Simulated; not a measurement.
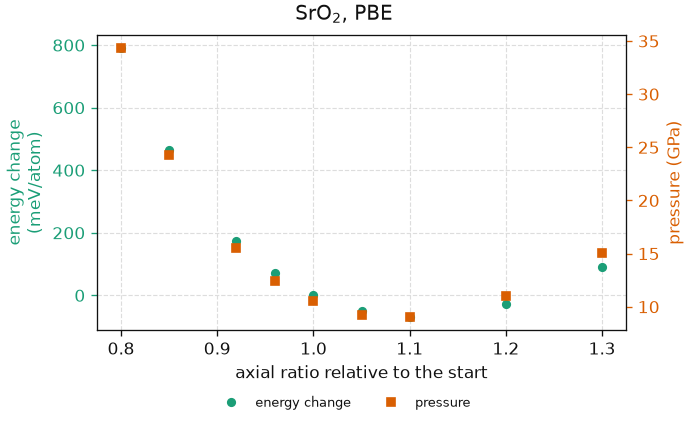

How it was computed, with an electronic-structure code: deformation of a crystal at fixed volume, lengths along the axis scaled against those across it, fractional coordinates fixed, by plane-wave density functional theory with PAW datasets, free energies less that of the undisturbed cell, pressure positive in compression; scalar-relativistic. Level: PBE, no spin polarisation.

- wave cutoff: 420 eV
- k mesh: 12×12×12
- occupations: Gaussian
- smearing width: 0.05 eV
- k shift: (0, 0, 0) (mesh steps)
- start: as given
- path: tetragonal
- axis direction: (0, 0, 1) (Cartesian unit vector)

Starting cell:
```yaml
crystal:
  lattice:
    - [-1.77500, 1.77500, 3.27500]
    - [1.77500, -1.77500, 3.27500]
    - [1.77500, 1.77500, -3.27500]
  atoms:
    - { symbol: Sr, position: [0.00000, 0.00000, 0.00000] }
    - { symbol: O, position: [0.39700, 0.39700, 0.00000] }
    - { symbol: O, position: [0.60300, 0.60300, 0.00000] }
```

**Figure.** Energy change and pressure against relative axial ratio for SrO₂, space group I4/mmm (No. 139).

The energy change is 789 meV/atom at relative axial ratio 0.80 and 91 meV/atom at 1.30; the lowest computed point is at relative axial ratio 1.10 (−68 meV/atom). The pressure goes from 34.3 GPa at relative axial ratio 0.80 to 15.0 GPa at 1.30, not monotonically, with a low of 9.1 GPa at 1.10.

Caveats: reference crystal is not relaxed; the atomic fractions, and in a volume scan the shape, are frozen while scaling, which makes layered, chain and framework solids too stiff.

Run times: 9 of the runs behind this (PBE single point; inputs of 3 atoms) took 6.4 to 7.9 s of wall time each (median 7.2 s), on one thread (processor not recorded). Launch command: `dft run input.yaml --threads 1 --pin off --max-ram 1228MiB --backend cpu --events-out ev --progress --plain --runs-dir out`. The program was a development build.
